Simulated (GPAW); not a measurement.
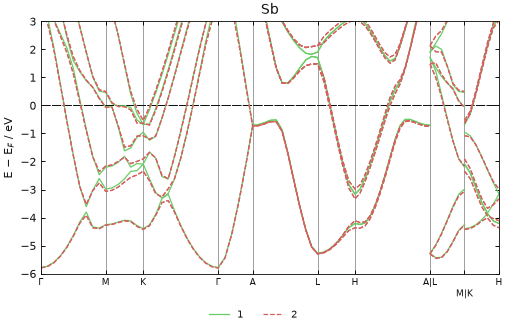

Band structures of hcp Sb, space group P6_3/mmc, 2 atoms in the cell (a = 3.355 Å, c = 5.470 Å (hexagonal axes)), by two methods on the same cell. Each is counted from its own Fermi level.

> Which curve is which? The methods: PBEsol, PBEsol+SOC.

1 is PBEsol; 2 is PBEsol+SOC. PBEsol gives a metal and PBEsol+SOC gives a metal. Spin-orbit coupling splits levels that are degenerate without it.

Settings. PBEsol: PAW data sets generated in the run's folder for this functional, no spin polarisation, no spin-orbit coupling, 9×9×5 k mesh, 600 eV cutoff, Fermi-Dirac smearing of 0.05 eV (GPAW 26.7.0). PBEsol+SOC: PAW data sets generated in the run's folder for this functional, spin-orbit coupling, no magnetisation, 9×9×5 k mesh, 600 eV cutoff, Fermi-Dirac smearing of 0.05 eV (GPAW).

This isn't the form of Sb at room conditions, which is rhombohedral. PBEsol+SOC: spin-orbit coupling was added after a scalar SCF, so levels and gaps hold it while energy, forces, pressure and moments don't. PBEsol+SOC: this program's spin-orbit splittings come out too wide for heavy elements.

Of two timed runs behind this (PBEsol band structure; inputs of 2 atoms), the shorter took 60 s of wall time and the longer 61 s, on one thread of Arm Neoverse V2. The hosts were shared with other jobs, which can slow a run.
